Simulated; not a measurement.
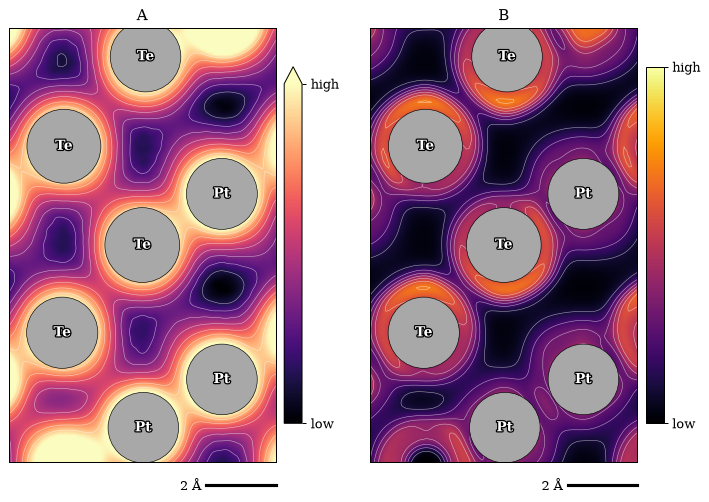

Te$_{4}$Pt$_{3}$: 2 fields on the (010) plane of the conventional cell, with unlabelled colour scales. Grey discs cover the atomic cores.

Space group P1; not relaxed (largest force 1.5 eV/Å); computed pressure about −2 GPa in this cell.

Computed with DFT PBEsol, scalar-relativistic, plane waves, PAW.

Q: Match the panels to the quantities (electron localisation function and valence pseudo-density).

A: Panel A: valence pseudo-density. Panel B: electron localisation function.

Cost: the PBEsol single point behind this (21 atoms in its input) needed 8.1 min on 4 threads of Arm Neoverse V1, with a peak memory of 5.6 GiB. The host was shared with other jobs. The program was a development build.
